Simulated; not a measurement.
```
Rh
1.0
     1.87303   -1.87303    0.00000
     1.87303    1.87303    0.00000
     0.00000    0.00000    3.68901
Rh
2
Direct
  0.00000 0.00000 0.00000
  0.50000 0.50000 0.50000
```

Space group I4/mmm; changed on purpose from its base cell (strain -0.015 along x and y, -0.030 along z, atoms carried along); computed pressure about 26 GPa in this cell; computed without spin polarisation.

Computed with an electronic-structure code, DFT PBE, scalar-relativistic, plane waves, PAW.

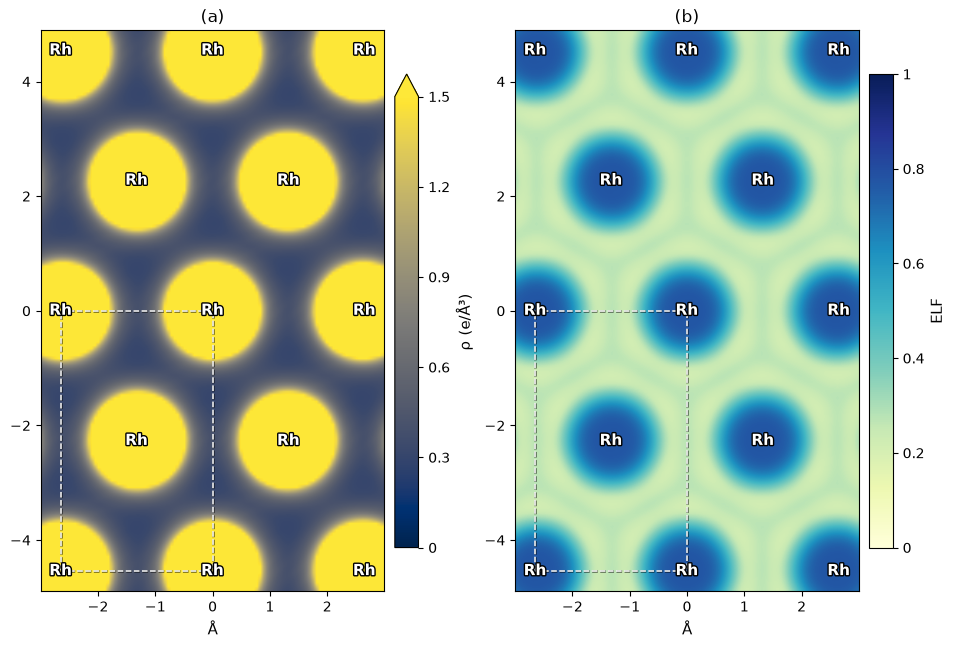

Rh. (a) valence electron density; (b) electron localisation function on the (101̄) plane of the conventional cell.

The density is the valence pseudo-density of a PAW calculation; it isn't the true density close to the nuclei.

Question: Read the bonding off the picture.

Answer: The plane passes through Rh nuclei.
Rh–Rh (2.63 Å): ρ at the midpoint is about 0.4 e/Å³; the ELF is about 0.25 at the midpoint (no localised pair shows between them).
Between the atoms the lowest density in this plane is 0.31 e/Å³.
The features right at Rh lie inside the PAW spheres, where the map follows smoothed inner orbitals and isn't to be read closely.

Question: Metal or insulator at this level of theory?

Answer: It has no gap at the Fermi level at this level of theory.

Timing: the PBE single point behind this took 5.7 s on one thread of Intel Xeon 6975P-C (Granite Rapids), with a peak memory of 0.47 GiB. Launch command: `dft run input.yaml --threads 1 --pin off --max-ram 2560MiB --backend cpu --events-out ev --progress --plain --runs-dir out`. The host was shared, so the time is rough. The program was a development build.
